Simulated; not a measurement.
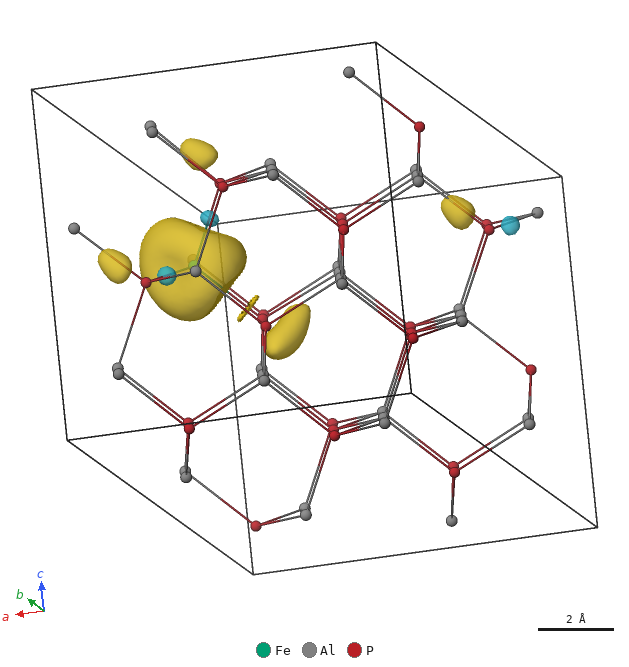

The picture shows: Al$_{23}$FeP$_{24}$ (cell charge +1, with a compensating background) (cell with a defect). Isosurfaces of the magnetisation density (up minus down) at +0.02 (yellow) and −0.02 e/Å³ (cyan), seen at an oblique angle. Sticks mark near contacts.

Spin-polarised.

Theory: DFT PBE, scalar-relativistic, plane waves, PAW.

Core electrons are frozen (PAW), and the valence fields are smoothed inside the atomic spheres.

Question: Describe the spin distribution.

Answer: The spin density sits on Fe: +3.0 μB in one cell of 48 atoms, with smaller moments on other sites: P (up to +0.07 μB): a single local moment. The cell of the calculation (48 atoms) carries 4.0 μB of net spin moment.

Timing: a run of the PBE relaxation behind this (48 atoms in its input) took 2.6 min of wall time on 4 threads of Arm Neoverse N1, with a peak memory of 3 GiB. The host was shared, and the program was a development build.
